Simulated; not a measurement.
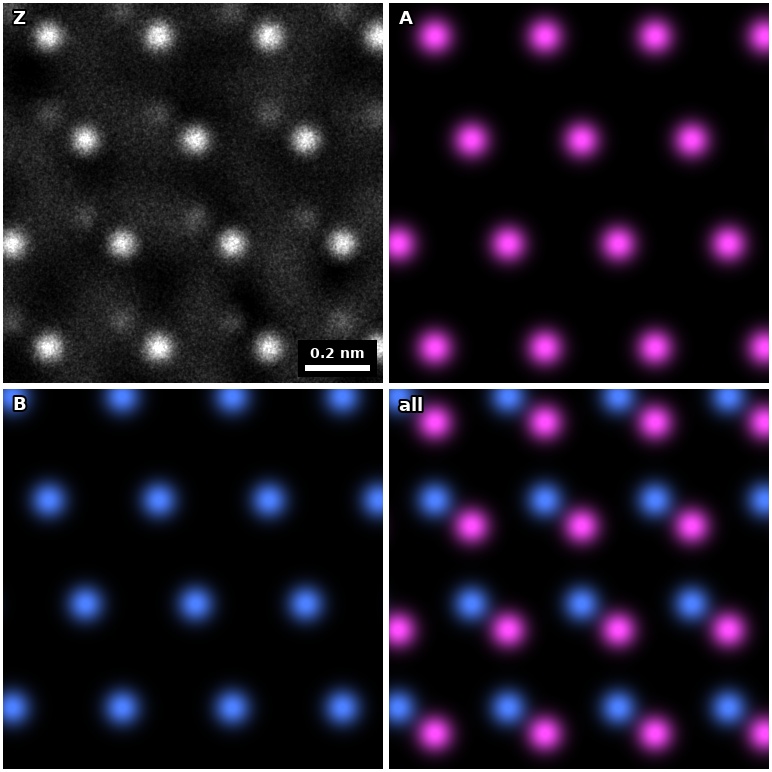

AlAs (F-43m, No. 216) along [110]. Panel Z: Simulated incoherent Z contrast: every atom adds Z^1.7 spread by a probe of 0.68 Å full width; channelling and multiple scattering are left out. Shot noise and the speckle of an amorphous layer were added. The other panels are simulated element maps (the number of atoms of one element along the beam, blurred by 0.9 Å; each on its own scale, no channelling); the last overlays them. Atomic positions: a calculation's input that goes back to an entry of the Crystallography Open Database (an earlier step may have relaxed or displaced it).

```cif
data_structure
_symmetry_space_group_name_H-M 'F-43m'
_symmetry_Int_Tables_number 216
_cell_length_a 5.6779
_cell_length_b 5.6779
_cell_length_c 5.6779
_cell_angle_alpha 90.000
_cell_angle_beta 90.000
_cell_angle_gamma 90.000
_cell_volume 183.04
loop_
_atom_site_label
_atom_site_type_symbol
_atom_site_symmetry_multiplicity
_atom_site_Wyckoff_symbol
_atom_site_fract_x
_atom_site_fract_y
_atom_site_fract_z
_atom_site_occupancy
Al1 Al 4 a 0.00000 0.00000 0.00000 1
As1 As 4 d 0.25000 0.25000 0.75000 1
```

### Which element does each lettered map show?

A: As, B: Al. The projected cell (3.48 × 3.48 Å, 109°) holds 2 columns: 1 of Al and 1 of As. No column is shared by two of the mapped elements.

The calculation behind this (2 atoms in its input) took 12 s of wall time on one NVIDIA H100 GPU, with 2 threads of AMD EPYC 7R13 (Zen 3). The host was shared with other jobs. The program was a development build.
